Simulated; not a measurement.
System: AgBr, space group Fm-3m (No. 225).

Starting cell:
```
CELL_PARAMETERS angstrom
0.00000 2.87015 2.87015
2.87015 0.00000 2.87015
2.87015 2.87015 0.00000
ATOMIC_POSITIONS crystal
Ag 0.00000 0.00000 0.00000
Br 0.50000 0.50000 0.50000
```

Method: plane-wave DFT, no spin polarisation; elastic constants in Voigt order on the axes of the given cell. Level: LDA.

```json
{"setting": "k mesh", "value": "7×7×7"}
{"setting": "occupations", "value": "fixed"}
{"setting": "potentials", "value": "built-in PAW"}
{"setting": "wave cutoff", "value": "420 eV"}
{"setting": "density cutoff", "value": "1680 eV"}
{"setting": "program settings", "value": "xc grid level 1"}
```

Describe the result: the Young's modulus as a surface whose radius and colour give its value in each direction.

Over all directions E runs from 26 to 26 GPa, a ratio of 1.01, so the solid is nearly isotropic. E is 26 GPa along x, y and z alike, and 26 GPa along the body diagonal x + y + z. The Hill averages are K = 40 GPa and G = 9 GPa; K/G = 4.27.

Stiffness matrix C (GPa), Voigt order:
```csv
,xx,yy,zz,yz,xz,xy
xx,52.1,33.5,33.5,0.0,0.0,0.0
yy,33.5,52.1,33.5,0.0,0.0,0.0
zz,33.5,33.5,52.1,0.0,0.0,0.0
yz,0.0,0.0,0.0,9.4,0.0,0.0
xz,0.0,0.0,0.0,0.0,9.4,0.0
xy,0.0,0.0,0.0,0.0,0.0,9.4
```

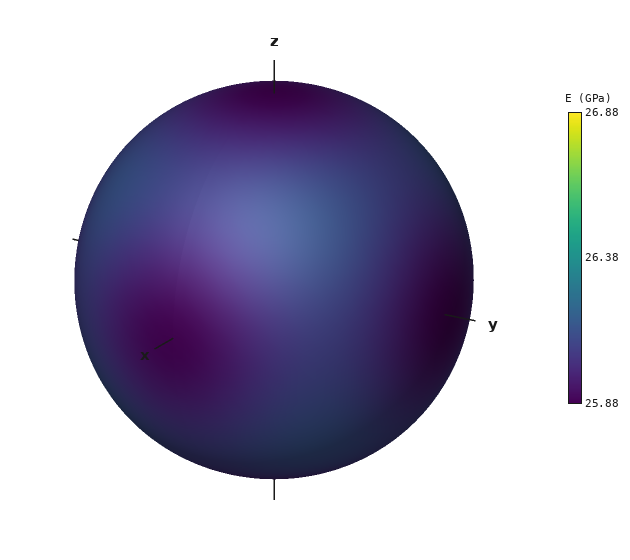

Caveats: cell stressed by over 3 GPa.

Time and hardware: the LDA elastic-constant run behind this (2 atoms in its input) needed 5.2 s of wall time on 2 threads of Arm Neoverse V1, with a peak memory of 0.35 GiB. The command was `dft run input.yaml --threads 2 --pin off --max-ram 5120MiB --backend cpu --events-out ev --progress --plain --runs-dir out`. The host was shared, and the program was a development build.
